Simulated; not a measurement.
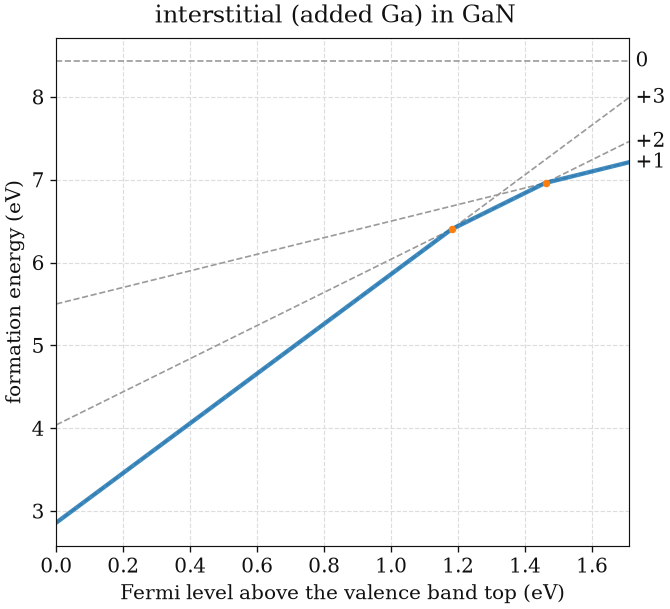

The plot gives the computed formation energy of each charge state against the Fermi level for interstitial (added Ga) in GaN. The thick line follows the lowest charge state; the axis spans the host's computed gap.

Structure:
```yaml
crystal:
  lattice:
    - [3.21840, 0.00000, 0.00000]
    - [-1.60920, 2.78720, 0.00000]
    - [0.00000, 0.00000, 5.24320]
  atoms:
    - { symbol: Ga, position: [0.66667, 0.33333, 0.49910] }
    - { symbol: Ga, position: [0.33333, 0.66667, 0.99910] }
    - { symbol: N, position: [0.66667, 0.33333, 0.87590] }
    - { symbol: N, position: [0.33333, 0.66667, 0.37590] }
```

Method: charge states of a point defect in a periodic supercell, each relaxed, energies over the elements' standard states with the Fermi level at the host's valence band top, point-charge and potential alignment terms added, no band filling term, levels over that top; plane waves with PAW datasets; energies extrapolated to zero smearing. Level: PBE, allowed.

| setting | value |
| --- | --- |
| host atoms in supercell | 48 |
| wave cutoff | 420 eV |
| k mesh | 2×2×2 |
| occupations | Gaussian |
| smearing width | 0.01 eV |
| k shift | (0.5, 0.5, 0.5) (mesh steps) |
| start displacement | 0 Å |
| defect kind | interstitial |
| removed element | none |
| added element | Ga |
| defect place | (0, 0, 0.1667) (fraction of the host cell vector) |
| host gap | 1.71 eV |
| static dielectric xx yy zz | (10.49, 10.49, 11.69) |

### At which Fermi levels does the stable charge change?

The stable charge changes at 1.18 eV (+3/+2) and 1.46 eV (+2/+1) above the valence band top.

### Which charge is stable in p-type, intrinsic and n-type conditions?

Of the charges run, the lowest is +3 at the valence band top, +3 at mid-gap and +1 at the conduction band bottom, 1.71 eV higher.

Note: a crossing between the sampled k points may be missed; charged cell in a neutralising background; coarse k mesh; fractional moment from partly filled bands; narrow smearing for a metal; small supercell; symmetry that the supercell leaves at the site kept.

The computed values:

| charge | formation energy with the Fermi level at the valence band top (eV) |
| --- | --- |
| +3 | 2.86 |
| +2 | 4.04 |
| +1 | 5.50 |
| 0 | 8.43 |

Wall-clock times: PBE single point (48 atoms), 13 s on 4 threads of Arm Neoverse V1; PBE relaxation (4 runs, 49 atoms), 42 s to 3.6 min each on 4 threads (processor not recorded). Launch command: `dft run input.yaml --threads 4 --pin off --max-ram 6144MiB --backend cpu --events-out ev --progress --plain --runs-dir out`. Each time covers all that its run computed. Some machines were shared, and the program was a development build.
